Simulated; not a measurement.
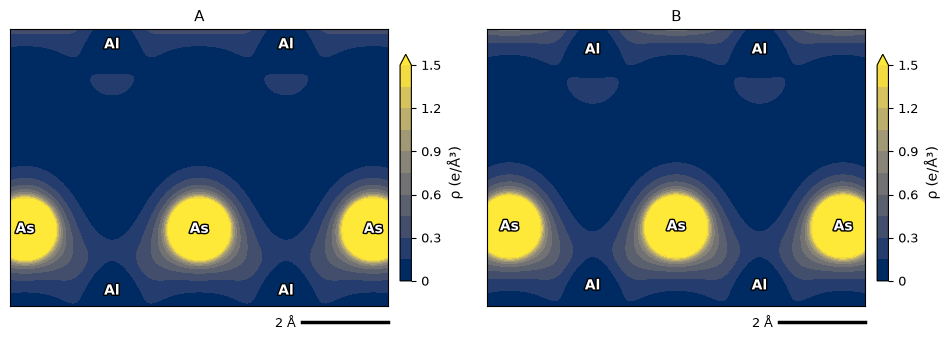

AlAs. The valence pseudo-density of two cells that differ in size, on the (011̄) plane of each (indices in the axes of the calculation cell), at one length scale and on one colour scale; one has 20.7 and the other 23.5 Å³ an atom.

Method: DFT PBE, scalar-relativistic, plane waves, PAW.

The density is the valence pseudo-density of a PAW calculation; it isn't the true density close to the nuclei.

The larger cell:

```xyz
2
Lattice="0.0000 2.8638 2.8638 2.8638 0.0000 2.8638 2.8638 2.8638 0.0000" Properties=species:S:1:pos:R:3 pbc="T T T"
Al    0.0000    0.0000    0.0000
As    1.4319    1.4319    1.4319
```

The smaller cell: a = 3.881 Å, b = 3.881 Å, c = 3.881 Å, α = 60.00°, β = 60.00°, γ = 60.00°.

Which is the denser cell? Describe the effect of the change.

Answer. Panel B is the smaller cell, by 12 % in volume. From the larger cell to the smaller, the shortest Al–As contact goes from 2.48 to 2.38 Å, and the density at its midpoint from 0.46 to 0.53 e/Å³; the pressure goes from 0.0 to 11 GPa; the Kohn–Sham gap goes from 1.5 eV to 1.3 eV.

Of two timed runs behind this (PBE single point; inputs of 2 atoms), the shorter needed 1.9 s of wall time and the longer 23 s, on one thread (processor not recorded). Launch command: `dft run input.yaml --threads 1 --pin off --max-ram 2560MiB --backend cpu --events-out ev --progress --plain --runs-dir out`. The program was a development build.
